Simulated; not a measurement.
**Run report: TaSe2, geometry relaxation (part 2 of 3)**

Continued. System: TaSe2 (P6₃/mmc, 6 atoms in the cell). Method: DFT PBE+D3(BJ), scalar-relativistic, plane waves, PAW, spin-polarised; cutoff 420 eV, 12×12×4 k-mesh, Gaussian smearing of 0.1 eV, collinear spins. The structure derives from a Materials Project entry.

Geometry of the input (Å; fractional positions):
```
3.4741  0.0000  0.0000
-1.7371  3.0087  0.0000
0.0000  0.0000  13.4206
Ta 0.3333  0.6667  0.2500
Ta 0.6667  0.3333  0.7500
Se 0.3333  0.6667  0.8741
Se 0.6667  0.3333  0.1259
Se 0.6667  0.3333  0.3741
Se 0.3333  0.6667  0.6259
```

**Output, continued**
```
SCF iter   1: F=—  HF=-41748.367381 eV  |F-HF|=—  |Δ(HF+E_count)|=         —  Δρ=1.08e-2 (↑1.07e-2 ↓1.08e-2)  dr2=1.71e0  dr2_m=5.78e-5  M=0.055 μB ∫|m|=0.055 μB  β_m=0.30  ethr=1.89e-3  ⟨swp⟩=1.0  Hψ=27020  notcnv=0
preconditioner: auto → Kerker (q_TF=auto, 2.593 Å⁻¹)  [metal: Δε(μ)=0.010 eV  Ē_g=8.781 eV  σ=0.100 eV  W_gap=0.06  n_scr=40 (ndim 8)  ℏωp=19.6 eV  f_vac=0.016  D(μ)=6.87/eV (n_scr^D=66)]
spin=Collinear: Kerker preconditioning applied to the charge; magnetization (m = ρ↑ − ρ↓) channel mixes plain (no charge-response kernel on spin).
SCF iter   2: F=—  HF=-41748.279824 eV  |F-HF|=—  |Δ(HF+E_count)|=   8.76e-2  Δρ=7.94e-3 (↑7.85e-3 ↓7.94e-3)  dr2=1.08e0  dr2_m=3.70e-5  M=0.050 μB ∫|m|=0.051 μB  β_m=0.65  ethr=1.89e-3  ⟨swp⟩=2.0  Hψ=7343  notcnv=0
SCF iter   3: F=—  HF=-41748.073251 eV  |F-HF|=—  |Δ(HF+E_count)|=   2.07e-1  Δρ=2.02e-3 (↑2.02e-3 ↓2.01e-3)  dr2=4.30e-2  dr2_m=1.35e-6  M=0.039 μB ∫|m|=0.040 μB  β_m=0.75  ethr=1.20e-3  ⟨swp⟩=3.0  Hψ=9421  notcnv=0
SCF iter   4: F=—  HF=-41748.085231 eV  |F-HF|=—  |Δ(HF+E_count)|=   1.20e-2  Δρ=1.19e-3 (↑1.19e-3 ↓1.18e-3)  dr2=1.28e-2  dr2_m=9.15e-8  M=0.038 μB ∫|m|=0.039 μB  β_m=0.79  ethr=4.77e-5  ⟨swp⟩=2.0  Hψ=11883  notcnv=0
SCF iter   5: F=—  HF=-41748.083716 eV  |F-HF|=—  |Δ(HF+E_count)|=   1.52e-3  Δρ=4.58e-4 (↑4.55e-4 ↓4.58e-4)  dr2=2.81e-3  dr2_m=9.16e-8  M=0.037 μB ∫|m|=0.038 μB  β_m=0.90  ethr=1.42e-5  ⟨swp⟩=3.0  Hψ=11576  notcnv=0
SCF iter   6: F=—  HF=-41748.084859 eV  |F-HF|=—  |Δ(HF+E_count)|=   1.14e-3  Δρ=2.28e-4 (↑2.25e-4 ↓2.28e-4)  dr2=7.61e-4  dr2_m=5.12e-8  M=0.035 μB ∫|m|=0.036 μB  β_m=0.95  ethr=3.13e-6  ⟨swp⟩=2.0  Hψ=7759  notcnv=0
SCF iter   7: F=—  HF=-41748.084986 eV  |F-HF|=—  |Δ(HF+E_count)|=   1.27e-4  Δρ=5.02e-5 (↑5.01e-5 ↓5.02e-5)  dr2=1.27e-5  dr2_m=5.66e-8  M=0.034 μB ∫|m|=0.034 μB  β_m=0.97  ethr=8.46e-7  ⟨swp⟩=2.0  Hψ=7772  notcnv=0
SCF iter   8: F=—  HF=-41748.085023 eV  |F-HF|=—  |Δ(HF+E_count)|=   3.73e-5  Δρ=3.27e-5 (↑3.27e-5 ↓2.62e-5)  dr2=1.10e-5  dr2_m=7.07e-8  M=0.033 μB ∫|m|=0.033 μB  β_m=0.99  ethr=1.41e-8  ⟨swp⟩=2.0  Hψ=11201  notcnv=0
SCF iter   9: F=—  HF=-41748.085027 eV  |F-HF|=—  |Δ(HF+E_count)|=   3.32e-6  Δρ=1.17e-5 (↑1.17e-5 ↓9.09e-6)  dr2=5.70e-7  dr2_m=6.73e-8  M=0.031 μB ∫|m|=0.032 μB  β_m=0.99  ethr=1.23e-8  ⟨swp⟩=2.0  Hψ=7868  notcnv=0
iter 10 did not close the SCF: its close was put off for a magnetic moment that had not settled (scf_convergence_deferred on its scf_iter line)
SCF iter  10: F=-41748.085027 eV  HF=-41748.085027 eV  |F-HF|=7.93e-8  |Δ(HF+E_count)|=   6.45e-7  Δρ=6.79e-6 (↑4.50e-6 ↓6.79e-6)  dr2=1.56e-7  dr2_m=2.67e-8  M=0.030 μB ∫|m|=0.030 μB  β_m=1.00  ethr=6.33e-10  ⟨swp⟩=9.6  Hψ=39887  notcnv=0
iter 11 did not close the SCF: its close was put off for a magnetic moment that had not settled (scf_convergence_deferred on its scf_iter line)
SCF iter  11: F=-41748.085027 eV  HF=-41748.085027 eV  |F-HF|=2.02e-8  |Δ(HF+E_count)|=   1.89e-7  Δρ=5.37e-6 (↑5.37e-6 ↓4.19e-6)  dr2=2.29e-8  dr2_m=2.38e-8  M=0.028 μB ∫|m|=0.029 μB  β_m=1.00  ethr=1.73e-10  ⟨swp⟩=5.9  Hψ=38278  notcnv=0
iter 12 did not close the SCF: its close was put off for a magnetic moment that had not settled (scf_convergence_deferred on its scf_iter line)
SCF iter  12: F=-41748.085028 eV  HF=-41748.085028 eV  |F-HF|=3.38e-8  |Δ(HF+E_count)|=   2.31e-7  Δρ=4.43e-6 (↑4.43e-6 ↓4.22e-6)  dr2=2.00e-9  dr2_m=2.06e-8  M=0.026 μB ∫|m|=0.027 μB  β_m=1.00  ethr=2.55e-11  ⟨swp⟩=6.3  Hψ=37656  notcnv=0
iter 13 did not close the SCF: its close was put off for a magnetic moment that had not settled (scf_convergence_deferred on its scf_iter line)
SCF iter  13: F=-41748.085028 eV  HF=-41748.085028 eV  |F-HF|=2.50e-8  |Δ(HF+E_count)|=   3.72e-7  Δρ=3.93e-6 (↑3.93e-6 ↓3.59e-6)  dr2=2.30e-9  dr2_m=1.54e-8  M=0.023 μB ∫|m|=0.023 μB  β_m=0.66  ethr=2.22e-12  ⟨swp⟩=5.5  Hψ=38899  notcnv=0
iter 14 did not close the SCF: its close was put off for a magnetic moment that had not settled (scf_convergence_deferred on its scf_iter line)
SCF iter  14: F=-41748.085029 eV  HF=-41748.085029 eV  |F-HF|=5.18e-9  |Δ(HF+E_count)|=   9.19e-7  Δρ=1.70e-6 (↑1.66e-6 ↓1.70e-6)  dr2=1.60e-9  dr2_m=2.87e-9  M=0.010 μB ∫|m|=0.010 μB  β_m=1.00  ethr=2.22e-12  ⟨swp⟩=6.5  Hψ=43759  notcnv=0
SCF iter  15: F=-41748.085029 eV  HF=-41748.085029 eV  |F-HF|=1.15e-9  |Δ(HF+E_count)|=   2.11e-7  Δρ=4.10e-7 (↑4.10e-7 ↓2.94e-7)  dr2=1.78e-9  dr2_m=1.71e-11  M=0.001 μB ∫|m|=0.001 μB  ethr=1.78e-12  ⟨swp⟩=6.0  Hψ=42311  notcnv=0
the search or the solves at the SCF's close seem to have found levels that the self-consistency loop had missed (the run counts 2). By its estimate they hold under 1e-12 electrons; where the run keeps them, the occupations were computed again with them
the starting moments were not kept: the SCF closed with an absolute magnetisation of 7.5e-4 μB, where they sum to 0.42 μB in size (2 sites). That is at most 0.1 of that sum. Measured as dr2_m measures the in/out step, that magnetisation stands 3.3e-8 eV from none, at or under the dr2_threshold of 6.0e-7 eV: it is no larger than a step whose dr2_m would equal this threshold.
SCF 2 converged in 15 iterations: F = -41748.085029 eV  dr2 = 1.78e-9
[... from here on the iterations of each SCF are left out, up to the last one ...]
relax step   2: F+E_penalty+E_count = -41748.08502918 eV  Δ(F+E_penalty+E_count) = +1.313e-1 eV  max|allowed force component| = 5.309e-1 eV/Å  Δτ_max = 0.1661 Å  P = +2.359 GPa  Ω = 122.064 Å³  energy of the carried Pulay correction = +2.948e-3 eV  (15 SCF iters, dr2 threshold 6.00e-7 eV, rejected (line search))
Crystal: 6 atoms, lattice volume = 133.690 Å³
Basis set: ecut = 420 eV, 2611 PW (Γ), exchange–correlation on 48×48×180 points (8 copies of the dense FFT grid, shifted against one another)
preconditioner: auto → Kerker (q_TF=auto, 2.554 Å⁻¹)  [metal: Δε(μ)=0.011 eV  Ē_g=8.641 eV  σ=0.100 eV  W_gap=0.06  n_scr=40 (ndim 8)  ℏωp=18.7 eV  f_vac=0.071  D(μ)=5.54/eV (n_scr^D=52)]
spin=Collinear: Kerker preconditioning applied to the charge; magnetization (m = ρ↑ − ρ↓) channel mixes plain (no charge-response kernel on spin).
the starting moments were not kept: the SCF closed with an absolute magnetisation of 1.4e-5 μB, where they sum to 0.42 μB in size (2 sites). That is at most 0.1 of that sum. Measured as dr2_m measures the in/out step, that magnetisation stands 1.3e-11 eV from none, at or under the dr2_threshold of 6.0e-11 eV: it is no larger than a step whose dr2_m would equal this threshold.
SCF 3 converged in 15 iterations: F = -41748.296540 eV  dr2 = 2.10e-11
relax step   3: F+E_penalty+E_count = -41748.29654013 eV  Δ(F+E_penalty+E_count) = -8.017e-2 eV  max|allowed force component| = 6.203e-3 eV/Å  Δτ_max = 0.0576 Å  P = -0.927 GPa  Ω = 133.690 Å³  energy of the carried Pulay correction = +1.021e-3 eV  (15 SCF iters, accepted)
Crystal: 6 atoms, lattice volume = 129.587 Å³
Basis set: ecut = 420 eV, 2551 PW (Γ), exchange–correlation on 48×48×180 points (8 copies of the dense FFT grid, shifted against one another)
preconditioner: auto → Kerker (q_TF=auto, 2.567 Å⁻¹)  [metal: Δε(μ)=0.002 eV  Ē_g=8.679 eV  σ=0.100 eV  W_gap=0.01  n_scr=40 (ndim 8)  ℏωp=19.0 eV  f_vac=0.035  D(μ)=5.39/eV (n_scr^D=52)]
spin=Collinear: Kerker preconditioning applied to the charge; magnetization (m = ρ↑ − ρ↓) channel mixes plain (no charge-response kernel on spin).
the starting moments were not kept: the SCF closed with an absolute magnetisation of 8.6e-4 μB, where they sum to 0.42 μB in size (2 sites). That is at most 0.1 of that sum. Measured as dr2_m measures the in/out step, that magnetisation stands 4.8e-8 eV from none, at or under the dr2_threshold of 6.0e-7 eV: it is no larger than a step whose dr2_m would equal this threshold.
SCF 4 converged in 12 iterations: F = -41748.319906 eV  dr2 = 2.35e-10
relax step   4: F+E_penalty+E_count = -41748.31990600 eV  Δ(F+E_penalty+E_count) = -2.337e-2 eV  max|allowed force component| = 5.409e-3 eV/Å  Δτ_max = 0.0432 Å  P = -0.053 GPa  Ω = 129.587 Å³  energy of the carried Pulay correction = +1.682e-3 eV  (12 SCF iters, dr2 threshold 6.00e-7 eV, accepted)
Crystal: 6 atoms, lattice volume = 128.847 Å³
Basis set: ecut = 420 eV, 2515 PW (Γ), exchange–correlation on 48×48×180 points (8 copies of the dense FFT grid, shifted against one another)
preconditioner: auto → Kerker (q_TF=auto, 2.131 Å⁻¹)  [metal: Δε(μ)=0.009 eV  Ē_g=8.666 eV  σ=0.100 eV  W_gap=0.05  n_scr=14 (ndim 8)  ℏωp=19.1 eV  f_vac=0.035  D(μ)=5.56/eV (n_scr^D=52)]
spin=Collinear: Kerker preconditioning applied to the charge; magnetization (m = ρ↑ − ρ↓) channel mixes plain (no charge-response kernel on spin).
the starting moments were not kept: the SCF closed with an absolute magnetisation of 6.3e-4 μB, where they sum to 0.42 μB in size (2 sites). That is at most 0.1 of that sum. Measured as dr2_m measures the in/out step, that magnetisation stands 2.5e-8 eV from none, at or under the dr2_threshold of 2.8e-7 eV: it is no larger than a step whose dr2_m would equal this threshold.
SCF 5 converged in 9 iterations: F = -41748.320977 eV  dr2 = 1.32e-9
relax step   5: F+E_penalty+E_count = -41748.32097745 eV  Δ(F+E_penalty+E_count) = -1.071e-3 eV  max|allowed force component| = 2.409e-2 eV/Å  Δτ_max = 0.0122 Å  P = -0.106 GPa  Ω = 128.847 Å³  energy of the carried Pulay correction = +1.803e-3 eV  (9 SCF iters, dr2 threshold 2.80e-7 eV, accepted)
Crystal: 6 atoms, lattice volume = 128.880 Å³
preconditioner: auto → Kerker (q_TF=auto, 2.131 Å⁻¹)  [metal: Δε(μ)=0.008 eV  Ē_g=8.671 eV  σ=0.100 eV  W_gap=0.05  n_scr=14 (ndim 8)  ℏωp=19.1 eV  f_vac=0.036  D(μ)=5.54/eV (n_scr^D=52)]
spin=Collinear: Kerker preconditioning applied to the charge; magnetization (m = ρ↑ − ρ↓) channel mixes plain (no charge-response kernel on spin).
the starting moments were not kept: the SCF closed with an absolute magnetisation of 2.6e-4 μB, where they sum to 0.42 μB in size (2 sites). That is at most 0.1 of that sum. Measured as dr2_m measures the in/out step, that magnetisation stands 4.4e-9 eV from none, at or under the dr2_threshold of 4.8e-8 eV: it is no larger than a step whose dr2_m would equal this threshold.
SCF 6 converged in 7 iterations: F = -41748.321054 eV  dr2 = 2.39e-8
relax step   6: F+E_penalty+E_count = -41748.32105387 eV  Δ(F+E_penalty+E_count) = -7.642e-5 eV  max|allowed force component| = 2.693e-3 eV/Å  Δτ_max = 0.0024 Å  P = +0.013 GPa  Ω = 128.880 Å³  energy of the carried Pulay correction = +1.798e-3 eV  (7 SCF iters, dr2 threshold 4.77e-8 eV, accepted)
Initial wavefunctions: pseudopotential atomic-orbital guess (no wavefunctions were taken with the density)
iter 1 solved again at ethr=2.22e-8 eV; its pass at ethr=3.10e-3 eV (dr2=2.00e-5 eV) is discarded
SCF iter   1: F=—  HF=-41748.319681 eV  |F-HF|=—  |Δ(HF+E_count)|=         —  Δρ=3.97e-5 (↑3.97e-5 ↓3.96e-5)  dr2=9.87e-7  dr2_m=7.18e-11  M=0.000 μB ∫|m|=0.000 μB  β_m=0.65  ethr=2.22e-8  ⟨swp⟩=3.7  Hψ=41978  notcnv=0
preconditioner: auto → Kerker (q_TF=auto, 2.131 Å⁻¹)  [metal: Δε(μ)=0.008 eV  Ē_g=8.671 eV  σ=0.100 eV  W_gap=0.05  n_scr=14 (ndim 8)  ℏωp=19.1 eV  f_vac=0.035  D(μ)=5.54/eV (n_scr^D=52)]
spin=Collinear: Kerker preconditioning applied to the charge; magnetization (m = ρ↑ − ρ↓) channel mixes plain (no charge-response kernel on spin).
SCF iter   2: F=—  HF=-41748.319684 eV  |F-HF|=—  |Δ(HF+E_count)|=   2.78e-6  Δρ=1.56e-5 (↑1.56e-5 ↓1.56e-5)  dr2=2.24e-7  dr2_m=8.01e-11  M=0.000 μB ∫|m|=0.000 μB  β_m=0.51  ethr=1.10e-9  ⟨swp⟩=2.0  Hψ=11233  notcnv=0
SCF iter   3: F=—  HF=-41748.319684 eV  |F-HF|=—  |Δ(HF+E_count)|=   1.60e-7  Δρ=7.22e-6 (↑7.22e-6 ↓7.18e-6)  dr2=4.58e-8  dr2_m=5.40e-11  M=0.000 μB ∫|m|=0.000 μB  β_m=0.63  ethr=2.48e-10  ⟨swp⟩=3.0  Hψ=12548  notcnv=0
SCF iter   4: F=—  HF=-41748.319684 eV  |F-HF|=—  |Δ(HF+E_count)|=   5.47e-8  Δρ=8.52e-7 (↑8.52e-7 ↓7.24e-7)  dr2=5.50e-9  dr2_m=4.33e-11  M=0.000 μB ∫|m|=0.000 μB  β_m=0.82  ethr=5.09e-11  ⟨swp⟩=2.0  Hψ=8745  notcnv=0
SCF iter   5: F=—  HF=-41748.319684 eV  |F-HF|=—  |Δ(HF+E_count)|=  8.59e-10  Δρ=2.31e-7 (↑2.31e-7 ↓1.85e-7)  dr2=3.07e-10  dr2_m=2.90e-11  M=0.000 μB ∫|m|=0.000 μB  β_m=0.91  ethr=6.11e-12  ⟨swp⟩=2.0  Hψ=7689  notcnv=0
SCF iter   6: F=—  HF=-41748.319684 eV  |F-HF|=—  |Δ(HF+E_count)|=  3.42e-10  Δρ=2.02e-7 (↑1.40e-7 ↓2.02e-7)  dr2=6.00e-11  dr2_m=2.82e-11  M=0.000 μB ∫|m|=0.000 μB  β_m=0.95  ethr=1.00e-12  ⟨swp⟩=1.5  Hψ=6398  notcnv=0
SCF iter   7: F=—  HF=-41748.319684 eV  |F-HF|=—  |Δ(HF+E_count)|=  1.53e-10  Δρ=1.13e-7 (↑1.13e-7 ↓1.13e-7)  dr2=8.81e-13  dr2_m=1.49e-11  M=0.000 μB ∫|m|=0.000 μB  β_m=0.98  ethr=1.00e-12  ⟨swp⟩=1.8  Hψ=7004  notcnv=0
SCF iter   8: F=-41748.319684 eV  HF=-41748.319684 eV  |F-HF|=2.91e-11  |Δ(HF+E_count)|=  4.37e-11  Δρ=8.82e-8 (↑8.82e-8 ↓5.11e-8)  dr2=2.49e-11  dr2_m=4.32e-12  M=0.000 μB ∫|m|=0.000 μB  ethr=1.00e-12  ⟨swp⟩=4.6  Hψ=25499  notcnv=0
the starting moments were not kept: the SCF closed with an absolute magnetisation of 8.3e-5 μB, where they sum to 0.42 μB in size (2 sites). That is at most 0.1 of that sum.
SCF 7 converged in 8 iterations: F = -41748.319684 eV  dr2 = 2.49e-11
relax step   7: F+E_penalty+E_count = -41748.31968423 eV  Δ(F+E_penalty+E_count) = +1.370e-3 eV  max|allowed force component| = 2.935e-3 eV/Å  Δτ_max = 0.0000 Å  P = +0.004 GPa  Ω = 128.880 Å³  stress off target by 1.40e-2 GPa  SCF on the basis re-selected at this cell (its energy is not comparable with the rows above)  (8 SCF iters)
```

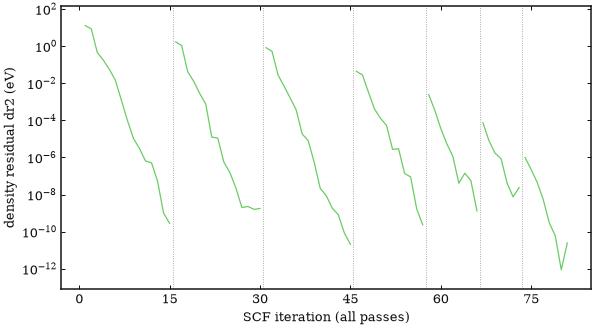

*Convergence of the self-consistent field: density residual dr2 against the SCF iteration. The dotted lines part the SCF passes of the relaxation: geometry steps, rejected trials and re-solves on a re-selected basis.*

The 7 passes take 7 to 15 iterations each, 81 in all.

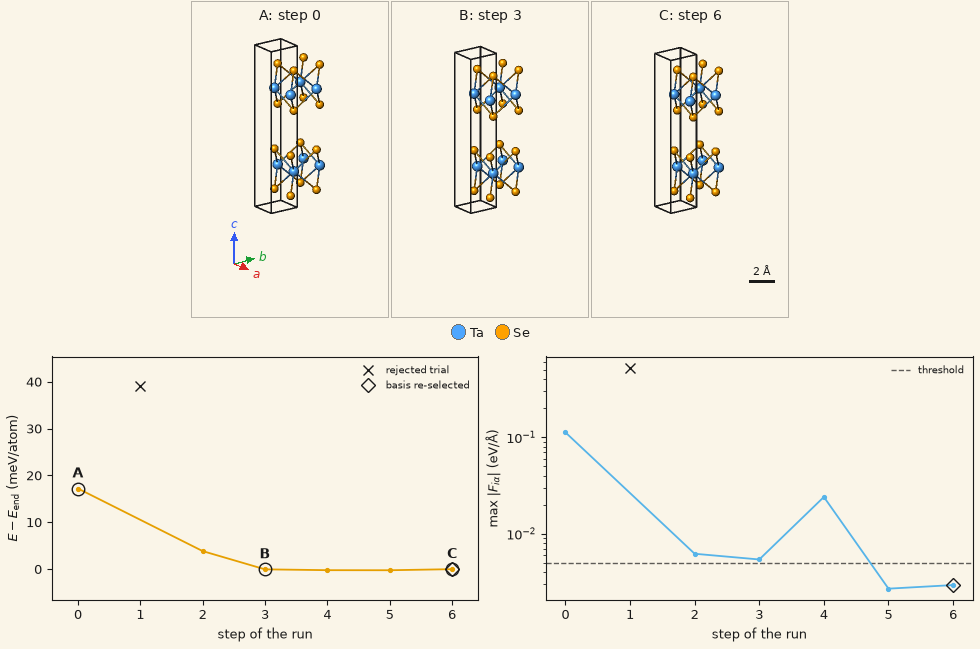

*Frames of the relaxation (ball-and-stick view of the cell of the calculation, repeated 2 × 2 × 1, seen slightly off an axis) above the curves, on which the letters mark them (the first geometry is step 0 here and step 1 in the log).*

Timing: a run of the PBE+D3(BJ) cell relaxation behind this (6 atoms in its input) took 64 s on 8 threads of Intel Xeon Platinum 8375C (Ice Lake), with a peak memory of 1.2 GiB. The command was `dft run input.yaml --threads 8 --pin off --max-ram 22528MiB --backend cpu --events-out ev --progress --plain --runs-dir out`. The host was shared, and the program was a development build.
